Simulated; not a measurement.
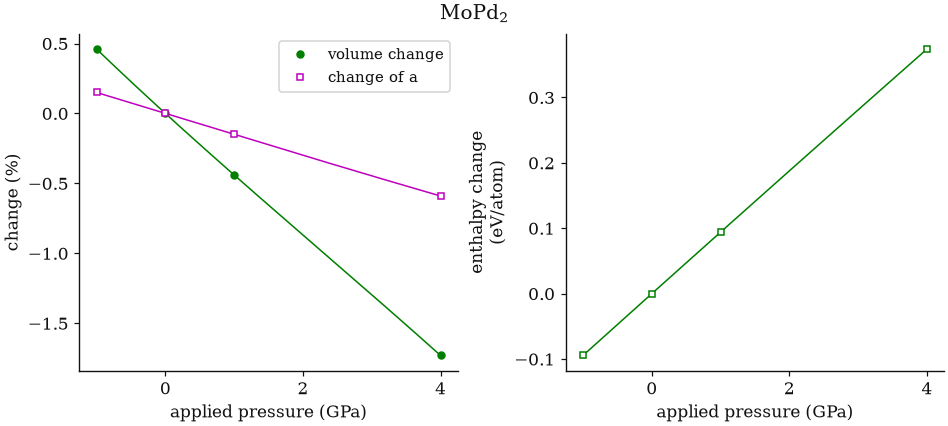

The picture above shows the volume change, change of a and enthalpy change against applied pressure for MoPd₂, space group Immm (No. 71).

Cell as given: a = 4.791 Å, b = 4.791 Å, c = 4.791 Å, α = 146.49°, β = 131.05°, γ = 60.62°; 3 atoms.

Computed with an electronic-structure code: volume, enthalpy and cell of a crystal along a series of hydrostatic pressures at zero temperature, keeping its symmetry; changes are against the given cell; the k mesh follows the cell and the gap; plane waves with PAW datasets, Γ-centred k mesh; energies extrapolated to zero smearing. Level: PBE, no spin polarisation.

```
                        setting     value
                    wave cutoff    420 eV
                    occupations  Gaussian
        k mesh at zero pressure  18×18×18
smearing width at zero pressure    0.1 eV
```

The change of b equals the change of a; the change of c equals the change of a.

The numbers behind the figure:

```
applied pressure (GPa)  volume change (%)  change of a (%)  enthalpy change (eV/atom)
                    -1               0.46             0.15                    -0.0945
                     0               0.00             0.00                     0.0000
                     1              -0.44            -0.15                     0.0941
                     4              -1.73            -0.59                     0.3740
```

Time and hardware: 4 timed runs behind this (inputs of 3 atoms) took 1.8 to 8.5 min of wall time each, on one thread of Intel Xeon at 2.5 GHz (Skylake/Cascade Lake), where recorded. Among them: PBE cell relaxation, 8.5 min. Launch command of the longest: `dft run input.yaml --threads 1 --pin off --max-ram 2560MiB --backend cpu --events-out ev --progress --plain --runs-dir out`. Some hosts were shared, and the program was a development build.
